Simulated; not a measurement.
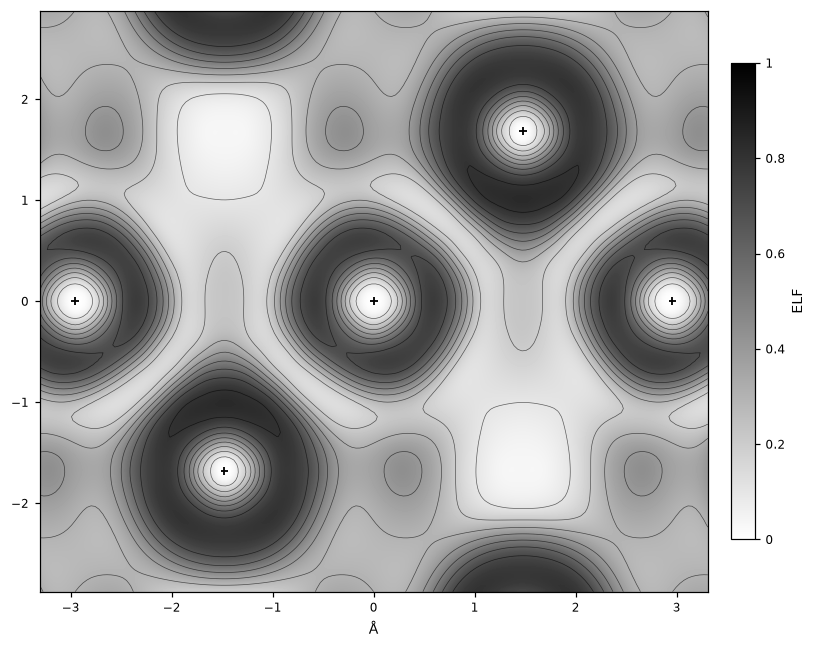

The ELF on a plane through atoms (crosses mark nuclei in the plane).

All numbers below come from DFT PBE, scalar-relativistic, plane waves, PAW.

Candidates:
A. TaN, a = 2.92 Å, b = 2.92 Å, c = 5.91 Å, α = 90.00°, β = 90.00°, γ = 120.00°. Space group P6₃/mmc.
B. SiC, a = 3.09 Å, b = 3.09 Å, c = 5.07 Å, α = 90.00°, β = 90.00°, γ = 120.00°. Space group P6₃mc.
C. Al2Ru, a = 3.15 Å, b = 3.15 Å, c = 8.47 Å, α = 90.00°, β = 90.00°, γ = 90.00°. Space group I4/mmm; a structure from a database of computed crystals, not necessarily the ambient phase; computed without spin polarisation.

Question: Which system is this?

Answer: Candidate A: TaN on the (110) plane of the conventional cell, which holds Ta and N. Ta–N (2.24 Å): the ELF peaks at about 0.80 in the valence shell of N, 0.6 Å from its nucleus, and is about 0.15 at the midpoint; no localised pair shows between them. Ta–Ta (2.96 Å): the ELF is about 0.25 at the midpoint; no shared electron pair shows on this line.

Time and hardware: 3 timed runs behind this (PBE single point; inputs of 3 to 4 atoms) took 57 to 73 s of wall time each, on one thread of Arm Neoverse V1 or Arm Neoverse V2. The hosts were shared with other jobs. The program was a development build.
